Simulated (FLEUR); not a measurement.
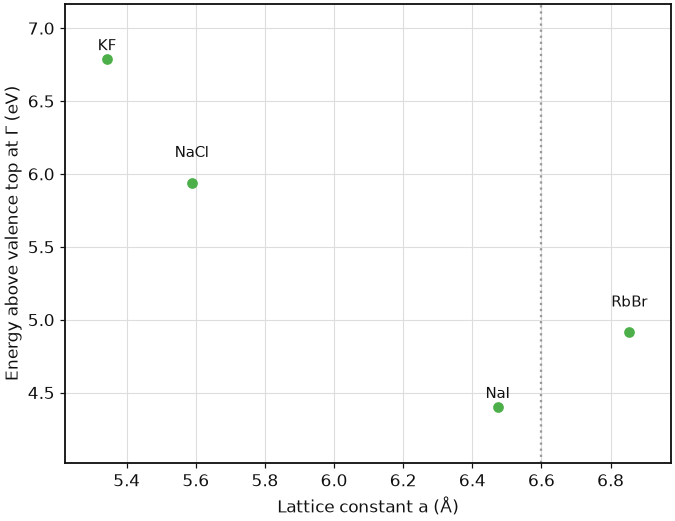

Lowest conduction level at Γ, counted from the valence-band top at Γ, for five rocksalt crystals against the lattice constant, each in its database cell. All by FLEUR with r2SCAN, without spin-orbit coupling, no moments; potentials: all-electron.

| compound | a (Å) | k mesh | Γ (eV) |
| --- | --- | --- | --- |
| KF | 5.344 | 9×9×9 | 6.79 |
| NaCl | 5.588 | 8×8×8 | 5.94 |
| NaI | 6.473 | 7×7×7 | 4.40 |
| RbBr | 6.854 | 7×7×7 | 4.91 |

KBr (a = 6.600 Å, dotted line) is left out. Estimate its value at Γ.

A straight line through the other values at Γ gives 4.80 eV. The run gives 5.05 eV at Γ, so the line misses by 0.25 eV: a straight line in the lattice constant doesn't capture this level.

Does the value at Γ follow the lattice constant?

Loosely: it tends to fall by about 1.3 eV per Å (correlation −0.89). More than one element changes from compound to compound, so size isn't the only cause. The lowest value is 4.40 eV (NaI) and the highest 6.79 eV (KF).

The meta-GGA is that of a development version, with a GGA for the radial functions and cores and without core tails. LDA, GGA and most meta-GGA functionals understate gaps. Spin-orbit coupling is left out, which matters for I and Br. NaCl: the cell is a database's computed one. The cells aren't all at rest for this functional, so they lie at different pressures.

Time and hardware: 5 timed runs behind this (r2SCAN band structure; inputs of 2 atoms) took 29 s to 2.1 min of wall time each (median 61 s), on one thread of various Arm Neoverse and Intel Xeon processors. Launch command: `inpgen -f crystal.txt -profile fastHighL; fleur_MPI; fleur_MPI (bands)`. The hosts were shared with other jobs, which can slow a run.
